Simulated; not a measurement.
Hf$_{3}$Te$_{2}$

The calculation's input:

```
crystal:
  lattice:
    - [-1.8418260314, 1.8418260314, 9.3584356443]
    - [1.8418260314, -1.8418260314, 9.3584356443]
    - [1.8418260314, 1.8418260314, -9.3584356443]
  atoms:
    - { symbol: Hf, position: [0.9075946, 0.9075946, 0.0] }
    - { symbol: Hf, position: [0.09240541, 0.09240541, 0.0] }
    - { symbol: Hf, position: [0.5, 0.5, 0.0] }
    - { symbol: Te, position: [0.33751677, 0.33751677, 0.0] }
    - { symbol: Te, position: [0.66248323, 0.66248323, 0.0] }
basis:
  ecutwfc: 500
kpoints:
  mp_grid: { grid: [14, 14, 14] }
hamiltonian:
  xc: r2scan
scf:
  occupations: { method: gaussian, width: 0.1 }
output:
  forces: true
  stress: true
  eigenvalues: true
  write_density: true
  write_potential: true
  elf: true
  volumetric_format: npy
relax:
  adjacent_minimum: "off"
  f_tol: 0.01
  max_steps: 80
  cell: { stress_tol: 0.05 }
```

Command:

```sh
dft run input.yaml --threads 4 --pin off --max-ram 10240MiB --backend cpu --events-out ev --progress --plain --runs-dir out
```

Below, planes, directions and counts refer to the conventional cell (a = 3.70 Å, b = 3.70 Å, c = 18.78 Å, α = 90.00°, β = 90.00°, γ = 90.00°).

The fields are those of the relaxed geometry.

Space group I4/mmm; a structure from a database of computed crystals, not necessarily the ambient phase; started from the database_139 prototype, which need not be the ambient phase.

Level of theory: DFT r2SCAN, scalar-relativistic, plane waves, PAW.

Question: What will maps of the valence pseudo-density and electron localisation function show?

Answer: Hf–Te (2.93 Å): ρ is about 0.31 e/Å³ halfway; the ELF peaks at about 0.65 in the valence shell of Te, 1.2 Å from its nucleus, and is about 0.50 at the midpoint.
Hf–Hf (3.12 Å): the density is about 0.19 e/Å³ at the midpoint; the ELF is about 0.25 at the midpoint: no shared electron pair shows on this line.
Hf–Te (3.03 Å): ρ at the midpoint is about 0.25 e/Å³, with its minimum of 0.22 e/Å³ about 1.3 Å from Hf; the ELF peaks at about 0.55 in the valence shell of Te, 1.3 Å from its nucleus, and is about 0.35 at the midpoint.

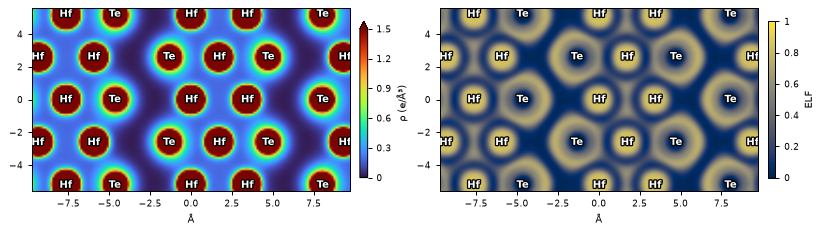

Computed valence pseudo-density and electron localisation function on the (11̄0) plane of the conventional cell, in this order. 

Cost: the r2SCAN cell relaxation behind this (5 atoms in its input) took 3 min of wall time on 4 threads of Intel Xeon 6975P-C (Granite Rapids), with a peak memory of 2.2 GiB. The host was shared, and the program was a development build.
